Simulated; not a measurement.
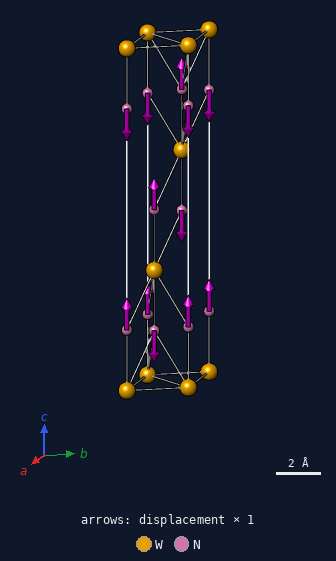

This is a relaxation of solid WN2 (set up in R-3m) (coarse preliminary run). The starting structure is drawn; purple arrows show the displacements (the part carried along by the change of the cell is left out), at their true length.

The picture is a ball-and-stick view of the conventional cell (3 times the calculation's cell), seen slightly off an axis. Lengths and directions refer to the drawn axes.

These are results of DFT PBE, scalar-relativistic, plane waves, PAW, not measurements. (plane-wave cutoff 420 eV; k-point mesh 9 × 9 × 9; occupations gaussian; smearing width 0.1 eV; no spin polarisation; cell and atoms relaxed; force threshold 0.05 eV/Å; at most 80 steps)

Question: What did the optimiser do to the structure, and how much energy did it gain?

Answer: Over 15 accepted moves (17 points after the start) the energy falls by 2689 meV per atom. The largest force component goes from 0.38 to 0.019 eV/Å. Pressure: −18.90 GPa at the start and 0.23 GPa at the end. The SCF was repeated twice at an unchanged geometry on a basis and grid sized afresh for the cell, which shifted the energy by 5.3 meV per atom at most. The largest moves relative to the cell, 1.56 Å, are those of N atoms. W stays in place. The volume changes by +10.4 %, with a = b 2.890 → 3.018 Å (+4.4 %), c 16.400 → 16.608 Å (+1.3 %). Near-neighbour distances that change, for instance: N–N 1.703 → 3.873 Å, N–W 2.903 → 4.498 Å, N–W 3.059 → 2.028 Å, W–W 2.890 → 3.018 Å. The space group stays R-3m (No. 166).

The PBE cell relaxation behind this (3 atoms in its input) took 19 s on 4 threads of Arm Neoverse V1, with a peak memory of 0.38 GiB. Launch command: `dft run input.yaml --threads 4 --pin off --max-ram 9216MiB --backend cpu --events-out ev --progress --plain --runs-dir out`. The host was shared, so the time is rough. The program was a development build.
